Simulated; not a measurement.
# Energy of Rh along a strain of the cell

System: Rh (I4/mmm, 1 atom in the cell).
Method: DFT r2SCAN, scalar-relativistic, plane waves, PAW, no spin polarisation.

The 5 runs differ only in the geometry, by a strain of the cell at fixed fractional positions. Against run 3, the strain is εxx = η and εyy = η. The structure derives from an entry of the Crystallography Open Database.

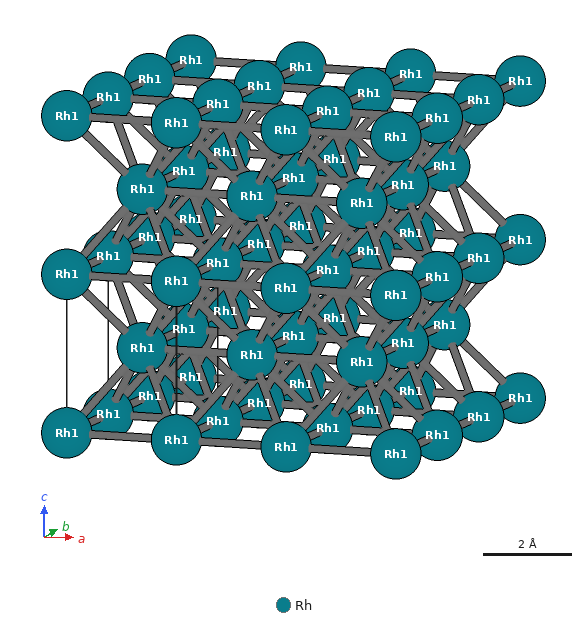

Figure 1. The structure of run 3 (ball-and-stick view of the cell 2 times as large as that of the calculation, set on its symmetry axes, repeated 3 × 3 × 2, seen at an oblique angle; atoms are numbered from 1 in the order of the input). An atom can appear more than once, as a periodic image.

### Input of run 3
```yaml
crystal:
  lattice:
    - [0.0, 1.90155, 1.8445035]
    - [1.90155, 0.0, 1.8445035]
    - [1.90155, 1.90155, 0.0]
  atoms:
    - { symbol: Rh, position: [0.0, 0.0, 0.0] }
basis:
  ecutwfc: 500
kpoints:
  mp_grid: { grid: [22, 22, 22] }
hamiltonian:
  xc: r2scan
scf:
  occupations: { method: gaussian, width: 0.15 }
output:
  forces: true
  stress: true
  eigenvalues: true
```

Command:
```bash
dft run input.yaml --threads 1 --pin off --max-ram 2560MiB --backend cpu --events-out ev --progress --plain --runs-dir out
```

Lattice vectors (Å) and fractional positions of run 3:
```
   0.000000    1.901550    1.844504
   1.901550    0.000000    1.844504
   1.901550    1.901550    0.000000
Rh  0.000000  0.000000  0.000000
```

Run 2 differs from it as follows:
```diff
-    - [0.0, 1.90155, 1.8445035]
-    - [1.90155, 0.0, 1.8445035]
-    - [1.90155, 1.90155, 0.0]
+    - [0.0, 1.87302675, 1.8445035]
+    - [1.87302675, 0.0, 1.8445035]
+    - [1.87302675, 1.87302675, 0.0]
```

### Results, with one run withheld

```tsv
run	strain parameter η (%)	free energy per atom, from the lowest run given (meV)	pressure (GPa)
1	−3.0000	91.24	31.55
2	−1.5000	?	?
3	0.0000	2.61	8.69
4	1.5000	0.00	−0.14
5	3.0000	20.06	−7.55
```

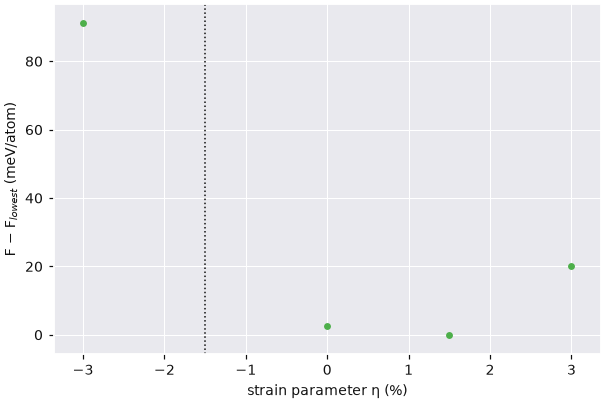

Figure 2. Free energy per atom of the runs given; the dotted line marks run 2.

Estimate the energy of run 2 from the others.

A quadratic polynomial in the coordinate, fitted to the 4 runs given, misses them by at most 1.12 meV per atom. With x = η − 0.3750, it reads F = −0.14594 − 7.4083 x + 5.8156 x² (meV per atom). At run 2 it gives 34.19 meV per atom, and the run itself gives 31.63. The fit has its minimum at η = 1.0119 %.

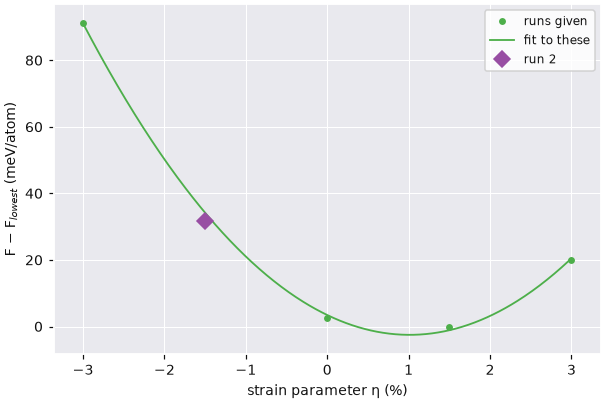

Figure 3. The fit and the withheld run.

### Output, shortened to warnings, some set-up lines, iterations and results (run 2)
```
Basis set: ecut = 500 eV, 331 PW (Γ), exchange–correlation on 80×80×80 points (64 copies of the dense FFT grid, shifted against one another)
Symmetry: 16 space group operations
k-points: 834 of 10648
Initial density: superposition of atomic densities (neutral atoms: chi_scale 0, normalization atom), corrected by the library's trained network
[...]
SCF iter   1: F=—  HF=-6415.221376 eV  |F-HF|=—  |Δ(HF+E_count)|=         —  Δρ=1.05e-2  dr2=3.89e-3  dr2_τ=1.24e-2  ethr=1.77e-3  ⟨swp⟩=5.1  Hψ=61210  notcnv=0
SCF iter   2: F=—  HF=-6415.234520 eV  |F-HF|=—  |Δ(HF+E_count)|=   1.31e-2  Δρ=5.65e-3  dr2=1.32e-3  dr2_τ=1.87e-4  ethr=2.29e-5  ⟨swp⟩=2.1  Hψ=22241  notcnv=0
SCF iter   3: F=—  HF=-6415.234846 eV  |F-HF|=—  |Δ(HF+E_count)|=   3.26e-4  Δρ=1.57e-3  dr2=3.05e-4  dr2_τ=2.53e-5  ethr=7.74e-6  ⟨swp⟩=2.2  Hψ=14862  notcnv=0
SCF iter   4: F=—  HF=-6415.234781 eV  |F-HF|=—  |Δ(HF+E_count)|=   6.53e-5  Δρ=3.28e-4  dr2=6.87e-6  dr2_τ=3.57e-6  ethr=1.79e-6  ⟨swp⟩=2.4  Hψ=15512  notcnv=0
SCF iter   5: F=—  HF=-6415.234784 eV  |F-HF|=—  |Δ(HF+E_count)|=   3.31e-6  Δρ=7.52e-5  dr2=2.31e-7  dr2_τ=6.80e-8  ethr=4.04e-8  ⟨swp⟩=2.0  Hψ=14151  notcnv=0
SCF iter   6: F=-6415.234785 eV  HF=-6415.234785 eV  |F-HF|=4.99e-9  |Δ(HF+E_count)|=   5.78e-7  Δρ=5.71e-6  dr2=2.09e-9  dr2_τ=1.16e-9  ethr=5.88e-10  ⟨swp⟩=6.1  Hψ=52029  …
SCF 1 converged in 6 iterations: F = -6415.234785 eV  dr2 = 2.09e-9
SCF converged after 6 iterations
Free energy (F): -6415.234785 eV
Harris-Foulkes:  -6415.234785 eV  (|F-HF|=4.99e-9)
Internal energy: -6415.221612 eV  (E = F + TS)
E sigma→0 (E₀):  -6415.228198 eV
Entropy (-TS):   -0.013173 eV (-13.173 meV/atom)
Fermi energy:    23.991705 eV
--- Per-component energies (eV) ---
  E_band       = -76.143531
  E_kinetic    = 575.491496
  E_local      = -1489.948785  (includes V_loc(G=0)·N_el)
  E_nonlocal   = 355.390424
  E_hartree    = 525.965084
  E_xc         = -217.706024
  E_vxc        = -315.461453  (∫ρ·V_xc dr)
  E_paw        = -3604.327042  (= ΣΔE_a)
  E_vpaw       = -274.863548  (= ΣTr[D̂ρ^β])
  E_aug_tail   = 0.000564  (compensation charges beyond the density's cutoff)
  E_vtau       = 21.317510  (kinetic-family band-sum trace: ∫τ·v_τ [+ j·A + Jᵃ·Aᵃ] dr)
  E_ewald      = -2559.717370
  E_core_change = -0.369959  (= ΣΔE_core)
  E_smearing   = -0.013173  (= −TS)
  E_closure    = 0.000000  (closes the sum)
  Σ components = -6415.234785   (vs F -6415.234785, Δ=0.00e0)
--- Forces (eV/Å), atoms counted from 1 ---
  atom   1  Rh     0.00000000    -0.00000000     0.00000000
  max |Σ_I F_I| component: 2.47e-32 eV/Å
--- Stress (GPa, compression-positive) ---
       17.709630       0.000000       0.000000
        0.000000      17.709630       0.000000
        0.000000       0.000000      22.086083
  P = ⅓ Tr σ = 19.1684 GPa (191.684 kbar)
```

Cost: 5 timed runs behind this (r2SCAN single point) took 4.4 to 17 s of wall time each (median 13 s), on one thread of Intel Xeon at 2.7 GHz. The hosts were shared, and the program was a development build.
